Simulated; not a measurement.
Run report: PbPHO4, field-gradient calculation (part 1 of 2)

PbPHO4 (14 atoms in the cell), computed with DFT, PBE, plane waves, PAW, no spin polarisation.

The structure derives from a Materials Project entry. Some settings of this run were made unusual or wrong on purpose.

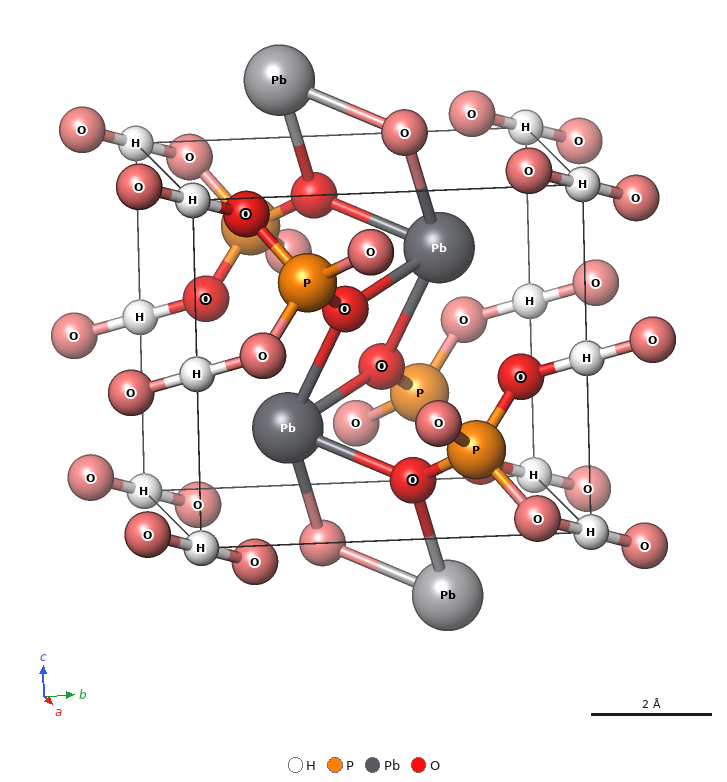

**Figure 1.** The structure as given in the input (ball-and-stick view of the cell of the calculation, seen slightly off an axis; neighbours outside the cell are drawn fainter).

Input file
```yaml
crystal:
  lattice:
    - [4.796977, 0.0, 0.0]
    - [0.0, 6.666016, 0.0]
    - [-0.719075, 0.0, 5.806592]
  atoms:
    - { symbol: H, position: [0.0, 0.0, 0.5] }
    - { symbol: H, position: [0.0, 0.0, 0.0] }
    - { symbol: P, position: [0.0, 0.711295, 0.25] }
    - { symbol: P, position: [0.0, 0.288705, 0.75] }
    - { symbol: Pb, position: [0.5, 0.30055, 0.25] }
    - { symbol: Pb, position: [0.5, 0.69945, 0.75] }
    - { symbol: O, position: [0.757913, 0.581277, 0.128638] }
    - { symbol: O, position: [0.242087, 0.418723, 0.871362] }
    - { symbol: O, position: [0.242087, 0.581277, 0.371362] }
    - { symbol: O, position: [0.757913, 0.418723, 0.628638] }
    - { symbol: O, position: [0.882197, 0.846695, 0.434496] }
    - { symbol: O, position: [0.117803, 0.153305, 0.565504] }
    - { symbol: O, position: [0.117803, 0.846695, 0.065504] }
    - { symbol: O, position: [0.882197, 0.153305, 0.934496] }
kpoints:
  mp_grid: { grid: [4, 3, 4] }
scf:
  occupations: { method: fermi_dirac, width: 0.02 }
  mixing: { algorithm: anderson, beta: 0.005, ndim: 1 }
  max_iter: 80
hamiltonian:
  xc: pbe
  pseudopotentials: { kind: paw }
output:
  forces: true
  stress: true
  populations: true
  efg:
    quadrupole_moments_barn: { H: 0.00285783, O: -0.02558 }
    contact_densities: true
```

Run on 1 thread of Intel Xeon @ 2.50GHz (Skylake/Cascade Lake), 64 GiB of memory available, shared host.

Run as:
```bash
dft run input.yaml --threads 1 --pin off --max-ram 2560MiB --backend cpu --events-out ev --progress --plain --runs-dir out
```

Log
```
Pb: output.efg is read without spin–orbit coupling, which moves field gradients at and beside such atoms by some per cent and up to a factor of two; PAW files take it under magnetization.noncollinear and magnetization.spin_orbit
Engine: dft, x86_64-unknown-linux-gnu
Pseudopotentials: kind: paw
Pseudopotential: H, paw, valence charge 1, recommended cutoff 420 eV (normal), H.paw
Pseudopotential: P, paw, valence charge 5, recommended cutoff 420 eV (normal), P.paw
Pseudopotential: Pb, paw, valence charge 14, recommended cutoff 420 eV (normal), Pb.paw
Pseudopotential: O, paw, valence charge 6, recommended cutoff 420 eV (normal), O.paw
Functional definition: PBE
  parameter kappa = 0.804
  parameter beta = 0.06672455060314922
  exchange = pbe_x(kappa = kappa, mu = beta*pi^2/3)
  correlation = pbe_c(beta = beta)
Crystal: 14 atoms, lattice volume = 185.676 Å³
Basis set: ecut = 420 eV, 3611 PW (Γ), exchange–correlation on 72×90×80 points (8 copies of the dense FFT grid, shifted against one another)
Bands: 58, of which v1, the nominal top of the filled ones, is band 44 counted from 1 (43 counted from 0)
Symmetry: 4 space group operations
Space group: P2/c (ITA 13), of the structure as read, at distance tolerance 5.7e-5 Å
k-points: 20 of 48
Non-local potential: H, projectors of the file, l = 0: 2, l = 1: 1
Non-local potential: P, projectors of the file, l = 0: 2, l = 1: 2, l = 2: 2
Non-local potential: Pb, projectors of the file, l = 0: 2, l = 1: 2, l = 2: 2, l = 3: 2
Non-local potential: O, projectors of the file, l = 0: 2, l = 1: 2, l = 2: 1
PAW form: soft (Blöchl's): semilocal exchange-correlation on the pseudo side does not see the compensation charge
PAW one-centre angular grid: H, 110 points (default); XC on 64 Gauss nodes
PAW one-centre angular grid: P, 110 points (default); XC on 64 Gauss nodes
PAW one-centre angular grid: Pb, 590 points (default); XC on 64 Gauss nodes
PAW one-centre angular grid: O, 110 points (default); XC on 64 Gauss nodes
Initial density: superposition of atomic densities (neutral atoms: chi_scale 0, normalization atom), corrected by the library's trained network
Initial wavefunctions: pseudopotential atomic-orbital guess
Functional: x = pbe(κ = 0.804, μ = 0.2195149727645171), c = pbe(β = 0.06672455060314922)
SCF iter   1: F=—  HF=-29900.323292 eV  |F-HF|=—  |Δ(HF+E_count)|=         —  Δρ=2.53e-3  dr2=1.98e-2  ethr=1.77e-3  ⟨swp⟩=8.3  Hψ=6120  notcnv=0  defer=26
preconditioner: auto → Resta (q_TF=auto, 2.409 Å⁻¹)  ε∞=3.3  [insulator: Δε(μ)=3.591 eV  Ē_g=16.711 eV  σ=0.020 eV  W_gap=1.00  n_scr=44 (ndim 1)  ℏωp=25.6 eV  f_vac=0.095  D(μ)=0.00/eV (n_scr^D=0)  ε∞_Penn≈3.3]
SCF iter   2: F=—  HF=-29900.322486 eV  |F-HF|=—  |Δ(HF+E_count)|=   8.06e-4  Δρ=2.51e-3  dr2=2.03e-2  ethr=2.25e-5  ⟨swp⟩=2.5  Hψ=1877  notcnv=0  defer=151
SCF iter   3: F=—  HF=-29900.322449 eV  |F-HF|=—  |Δ(HF+E_count)|=   3.66e-5  Δρ=2.50e-3  dr2=2.00e-2  ethr=2.25e-5  ⟨swp⟩=1.1  Hψ=1002  notcnv=0  defer=151
SCF iter   4: F=—  HF=-29900.322416 eV  |F-HF|=—  |Δ(HF+E_count)|=   3.39e-5  Δρ=2.47e-3  dr2=1.96e-2  ethr=2.25e-5  ⟨swp⟩=1.1  Hψ=1003  notcnv=0  defer=151
SCF iter   5: F=—  HF=-29900.322361 eV  |F-HF|=—  |Δ(HF+E_count)|=   5.43e-5  Δρ=2.45e-3  dr2=1.93e-2  ethr=2.23e-5  ⟨swp⟩=1.7  Hψ=1037  notcnv=0  defer=151
SCF iter   6: F=—  HF=-29900.322287 eV  |F-HF|=—  |Δ(HF+E_count)|=   7.45e-5  Δρ=2.42e-3  dr2=1.90e-2  ethr=2.20e-5  ⟨swp⟩=1.8  Hψ=1066  notcnv=0  defer=151
SCF iter   7: F=—  HF=-29900.322225 eV  |F-HF|=—  |Δ(HF+E_count)|=   6.16e-5  Δρ=2.40e-3  dr2=1.87e-2  ethr=2.16e-5  ⟨swp⟩=1.7  Hψ=1055  notcnv=0  defer=151
SCF iter   8: F=—  HF=-29900.322178 eV  |F-HF|=—  |Δ(HF+E_count)|=   4.73e-5  Δρ=2.38e-3  dr2=1.84e-2  ethr=2.12e-5  ⟨swp⟩=1.4  Hψ=1023  notcnv=0  defer=151
SCF iter   9: F=—  HF=-29900.322129 eV  |F-HF|=—  |Δ(HF+E_count)|=   4.92e-5  Δρ=2.35e-3  dr2=1.81e-2  ethr=2.09e-5  ⟨swp⟩=1.4  Hψ=1022  notcnv=0  defer=151
SCF iter  10: F=—  HF=-29900.322086 eV  |F-HF|=—  |Δ(HF+E_count)|=   4.29e-5  Δρ=2.33e-3  dr2=1.78e-2  ethr=2.05e-5  ⟨swp⟩=1.4  Hψ=1015  notcnv=0  defer=151
SCF iter  11: F=—  HF=-29900.322045 eV  |F-HF|=—  |Δ(HF+E_count)|=   4.12e-5  Δρ=2.31e-3  dr2=1.75e-2  ethr=2.02e-5  ⟨swp⟩=1.4  Hψ=1024  notcnv=0  defer=151
SCF iter  12: F=—  HF=-29900.322002 eV  |F-HF|=—  |Δ(HF+E_count)|=   4.27e-5  Δρ=2.29e-3  dr2=1.72e-2  ethr=1.99e-5  ⟨swp⟩=1.4  Hψ=1012  notcnv=0  defer=151
SCF iter  13: F=—  HF=-29900.321960 eV  |F-HF|=—  |Δ(HF+E_count)|=   4.14e-5  Δρ=2.26e-3  dr2=1.69e-2  ethr=1.95e-5  ⟨swp⟩=1.3  Hψ=1007  notcnv=0  defer=151
SCF iter  14: F=—  HF=-29900.321923 eV  |F-HF|=—  |Δ(HF+E_count)|=   3.74e-5  Δρ=2.24e-3  dr2=1.66e-2  ethr=1.92e-5  ⟨swp⟩=1.3  Hψ=1015  notcnv=0  defer=151
SCF iter  15: F=—  HF=-29900.321887 eV  |F-HF|=—  |Δ(HF+E_count)|=   3.63e-5  Δρ=2.22e-3  dr2=1.64e-2  ethr=1.89e-5  ⟨swp⟩=1.3  Hψ=1009  notcnv=0  defer=151
SCF iter  16: F=—  HF=-29900.321847 eV  |F-HF|=—  |Δ(HF+E_count)|=   3.96e-5  Δρ=2.20e-3  dr2=1.61e-2  ethr=1.86e-5  ⟨swp⟩=1.5  Hψ=1022  notcnv=0  defer=151
SCF iter  17: F=—  HF=-29900.321807 eV  |F-HF|=—  |Δ(HF+E_count)|=   4.00e-5  Δρ=2.18e-3  dr2=1.59e-2  ethr=1.83e-5  ⟨swp⟩=1.4  Hψ=1028  notcnv=0  defer=151
SCF iter  18: F=—  HF=-29900.321765 eV  |F-HF|=—  |Δ(HF+E_count)|=   4.18e-5  Δρ=2.16e-3  dr2=1.56e-2  ethr=1.80e-5  ⟨swp⟩=1.8  Hψ=1037  notcnv=0  defer=151
SCF iter  19: F=—  HF=-29900.321729 eV  |F-HF|=—  |Δ(HF+E_count)|=   3.62e-5  Δρ=2.14e-3  dr2=1.54e-2  ethr=1.77e-5  ⟨swp⟩=1.4  Hψ=1024  notcnv=0  defer=151
SCF iter  20: F=—  HF=-29900.321697 eV  |F-HF|=—  |Δ(HF+E_count)|=   3.21e-5  Δρ=2.12e-3  dr2=1.51e-2  ethr=1.74e-5  ⟨swp⟩=1.4  Hψ=1021  notcnv=0  defer=151
SCF iter  21: F=—  HF=-29900.321657 eV  |F-HF|=—  |Δ(HF+E_count)|=   4.02e-5  Δρ=2.10e-3  dr2=1.49e-2  ethr=1.72e-5  ⟨swp⟩=1.7  Hψ=1059  notcnv=0  defer=151
SCF iter  22: F=—  HF=-29900.321626 eV  |F-HF|=—  |Δ(HF+E_count)|=   3.09e-5  Δρ=2.08e-3  dr2=1.46e-2  ethr=1.69e-5  ⟨swp⟩=1.6  Hψ=1017  notcnv=0  defer=151
SCF iter  23: F=—  HF=-29900.321593 eV  |F-HF|=—  |Δ(HF+E_count)|=   3.26e-5  Δρ=2.06e-3  dr2=1.44e-2  ethr=1.66e-5  ⟨swp⟩=1.4  Hψ=1038  notcnv=0  defer=151
SCF iter  24: F=—  HF=-29900.321563 eV  |F-HF|=—  |Δ(HF+E_count)|=   3.00e-5  Δρ=2.04e-3  dr2=1.42e-2  ethr=1.64e-5  ⟨swp⟩=1.4  Hψ=1033  notcnv=0  defer=151
SCF iter  25: F=—  HF=-29900.321530 eV  |F-HF|=—  |Δ(HF+E_count)|=   3.31e-5  Δρ=2.03e-3  dr2=1.39e-2  ethr=1.61e-5  ⟨swp⟩=1.4  Hψ=1018  notcnv=0  defer=151
SCF iter  26: F=—  HF=-29900.321504 eV  |F-HF|=—  |Δ(HF+E_count)|=   2.59e-5  Δρ=2.01e-3  dr2=1.37e-2  ethr=1.58e-5  ⟨swp⟩=1.2  Hψ=1014  notcnv=0  defer=151
SCF iter  27: F=—  HF=-29900.321475 eV  |F-HF|=—  |Δ(HF+E_count)|=   2.97e-5  Δρ=1.99e-3  dr2=1.35e-2  ethr=1.56e-5  ⟨swp⟩=1.1  Hψ=1016  notcnv=0  defer=151
SCF iter  28: F=—  HF=-29900.321450 eV  |F-HF|=—  |Δ(HF+E_count)|=   2.51e-5  Δρ=1.97e-3  dr2=1.33e-2  ethr=1.54e-5  ⟨swp⟩=1.2  Hψ=1017  notcnv=0  defer=151
SCF iter  29: F=—  HF=-29900.321424 eV  |F-HF|=—  |Δ(HF+E_count)|=   2.59e-5  Δρ=1.95e-3  dr2=1.31e-2  ethr=1.51e-5  ⟨swp⟩=1.4  Hψ=1014  notcnv=0  defer=151
SCF iter  30: F=—  HF=-29900.321398 eV  |F-HF|=—  |Δ(HF+E_count)|=   2.52e-5  Δρ=1.94e-3  dr2=1.29e-2  ethr=1.49e-5  ⟨swp⟩=1.4  Hψ=1018  notcnv=0  defer=151
SCF iter  31: F=—  HF=-29900.321373 eV  |F-HF|=—  |Δ(HF+E_count)|=   2.50e-5  Δρ=1.92e-3  dr2=1.27e-2  ethr=1.47e-5  ⟨swp⟩=1.4  Hψ=1016  notcnv=0  defer=151
SCF iter  32: F=—  HF=-29900.321310 eV  |F-HF|=—  |Δ(HF+E_count)|=   6.31e-5  Δρ=1.90e-3  dr2=1.25e-2  ethr=1.14e-6  ⟨swp⟩=9.9  Hψ=4716  notcnv=0
Mixer restart at iter 32: flushing history
iteration 32: the SCF's residuals had fallen too slowly under its mixing. It goes on by minimising its free energy, and can end on another state than longer mixing would; under `scf.algorithm: density_mixing` no SCF does so, but by `scf.convergence.dm_fallback`
SCF iter  33: F=—  HF=-29900.321898 eV  |F-HF|=—  |Δ(HF+E_count)|=   5.88e-4  Δρ=1.19e-3  dr2=2.93e-3  ethr=1.14e-6  ⟨swp⟩=9.6  Hψ=9411  notcnv=0
SCF iter  34: F=—  HF=-29900.321067 eV  |F-HF|=—  |Δ(HF+E_count)|=   8.31e-4  Δρ=4.25e-4  dr2=3.49e-4  ethr=1.14e-6  ⟨swp⟩=6.4  Hψ=6521  notcnv=0
SCF iter  35: F=—  HF=-29900.320981 eV  |F-HF|=—  |Δ(HF+E_count)|=   8.58e-5  Δρ=1.04e-4  dr2=1.63e-5  ethr=3.97e-7  ⟨swp⟩=5.4  Hψ=4806  notcnv=0
SCF iter  36: F=—  HF=-29900.320976 eV  |F-HF|=—  |Δ(HF+E_count)|=   4.53e-6  Δρ=2.18e-5  dr2=9.17e-7  ethr=1.85e-8  ⟨swp⟩=3.4  Hψ=3080  notcnv=0
SCF iter  37: F=—  HF=-29900.320976 eV  |F-HF|=—  |Δ(HF+E_count)|=   2.29e-7  Δρ=4.74e-6  dr2=4.19e-8  ethr=1.14e-10  ⟨swp⟩=4.5  Hψ=4689  notcnv=0
SCF iter  38: F=-29900.320976 eV  HF=-29900.320976 eV  |F-HF|=3.82e-9  |Δ(HF+E_count)|=   1.15e-8  Δρ=1.34e-6  dr2=4.23e-9  ethr=4.76e-11  ⟨swp⟩=3.0  Hψ=4078  notcnv=0
SCF iter  39: F=-29900.320976 eV  HF=-29900.320976 eV  |F-HF|=3.82e-9  |Δ(HF+E_count)|=    0.00e0  Δρ=1.35e-6  dr2=4.23e-9  ethr=4.81e-12  ⟨swp⟩=2.8  Hψ=4270  notcnv=0
SCF 1 converged in 39 iterations: F = -29900.320976 eV  dr2 = 4.23e-9
  greatest PAW one-centre occupation: 0.984 electrons in one spin orbital (limit 2), on the Pb atom at site 5 (counted from 0), in its partial waves of l = 2
```

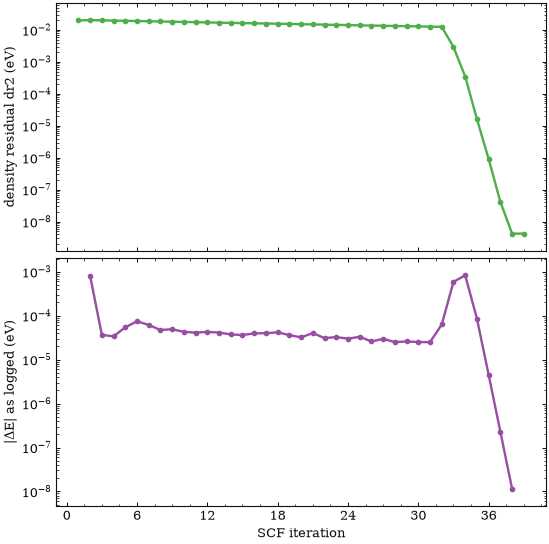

**Figure 2.** Convergence of the self-consistent field: density residual dr2 and size of the energy change against the SCF iteration. The residual lingers near 0.015 from about step 1 to 32 before it falls again.

Cost: of two timed runs behind this (inputs of 14 atoms), the shorter took 19 s of wall time and the longer 90 s, on one thread of Intel Xeon Platinum 8259CL (Skylake/Cascade Lake). The machines were shared, and the program was a development build.
